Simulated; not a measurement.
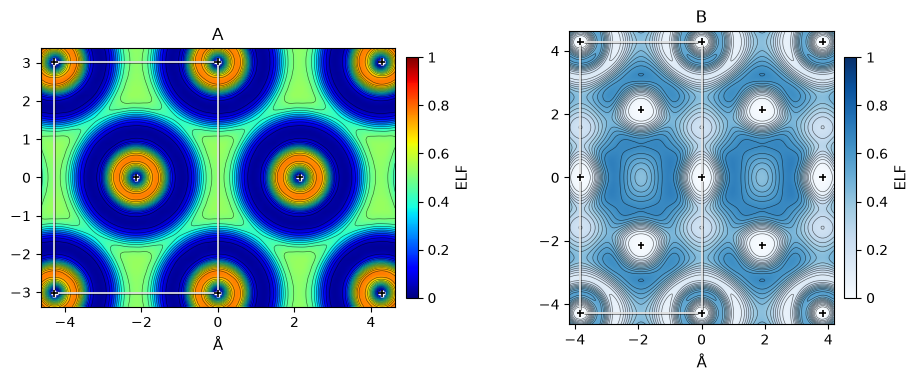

The ELF of 2 systems, each on a plane through atoms (crosses mark nuclei in the plane).

All numbers below come from an electronic-structure code, Kohn-Sham DFT of a periodic cell, PBE, JTH PAW.

System 1: TiAl3, the (100) plane of the conventional cell. Space group I4/mmm; a cell that goes back to a database of computed crystals (as listed there, or changed since), not necessarily the ambient phase; computed pressure about 2 GPa in this cell.

```
Ti Al
1.0
     3.82221    0.00000    0.00000
     0.00000    3.82221    0.00000
     0.00000    0.00000    8.56134
Ti Al
2 6
Direct
  0.00000 0.00000 0.00000
  0.50000 0.50000 0.50000
  0.50000 0.00000 0.25000
  0.00000 0.50000 0.75000
  0.00000 0.50000 0.25000
  0.50000 0.00000 0.75000
  0.00000 0.00000 0.50000
  0.50000 0.50000 0.00000
```

System 2: Na, the (011̄) plane of the conventional cell. Space group Im-3m.

```cif
data_structure
_symmetry_space_group_name_H-M 'P 1'
_symmetry_Int_Tables_number 1
_cell_length_a 4.2820
_cell_length_b 4.2820
_cell_length_c 4.2820
_cell_angle_alpha 90.000
_cell_angle_beta 90.000
_cell_angle_gamma 90.000
_cell_volume 78.51
loop_
_atom_site_label
_atom_site_type_symbol
_atom_site_fract_x
_atom_site_fract_y
_atom_site_fract_z
_atom_site_occupancy
Na1 Na 0.00000 0.00000 0.00000 1
Na2 Na 0.50000 0.50000 0.50000 1
```

Question: Which map belongs to which system?

Answer: Panel A is system 2, Na: the plane holds Na. Na–Na (3.71 Å): the ELF is about 0.40 at the midpoint. Panel B is system 1, TiAl3: the plane holds Ti and Al. Ti–Al (2.87 Å): the ELF is about 0.40 at the midpoint.

Wall time of the runs: PBE band structure, 1 s; PBE single point (4 atoms), 7.5 s. They ran on 2 threads of AMD EPYC 9R45 (Zen 5). Launch command: `dft run input.yaml --threads 2 --pin off --max-ram 5632MiB --backend cpu --events-out ev --progress --plain --runs-dir out`. This isn't a like-for-like benchmark. The hosts were shared with other jobs. The program was a development build.
